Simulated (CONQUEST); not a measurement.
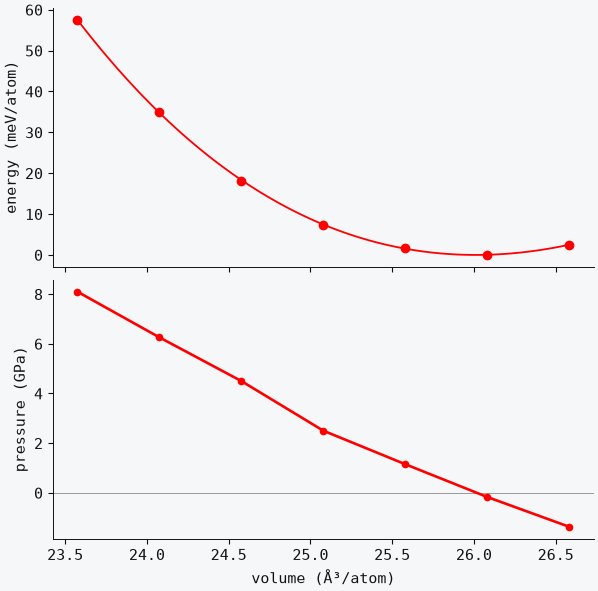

Figure. Energy and pressure against volume for LaCuSb₂, space group P4/nmm (No. 129).

A third-order Birch–Murnaghan fit gives V0 = 26.01 Å³/atom, B0 = 66.4 GPa and B′ = 5.0. The energy is 57.49 meV/atom at volume 23.57 Å³/atom and 2.47 meV/atom at 26.58 Å³/atom; the lowest computed point is at volume 26.08 Å³/atom (0.08 meV/atom). The pressure falls from 8.10 GPa at volume 23.57 Å³/atom to −1.37 GPa at 26.58 Å³/atom, and changes sign near 26.02 Å³/atom.

Computed with CONQUEST 1.3: DFT in numerical atomic orbitals with pseudopotentials, no spin polarisation; energies at scaled volumes of the given cell, shape and fractions fixed, counted from the fit's minimum, third-order Birch-Murnaghan fit. Level: PBE.

k mesh 6×6×3; occupations Fermi–Dirac; smearing width 0.05 eV; potentials PseudoDojo NC PBE; program settings basis DZP, grid points 48,48,120.

Cell as given: a = 4.397 Å, b = 4.397 Å, c = 10.379 Å, α = 90.00°, β = 90.00°, γ = 90.00°; 8 atoms.

Note: shape and atomic fractions are frozen while scaling, which makes layered, chain and framework solids too stiff.

The PBE equation of state behind this took 45 min (wall time) on one thread of Intel Xeon Platinum 8488C (Sapphire Rapids). The host was shared with other jobs.
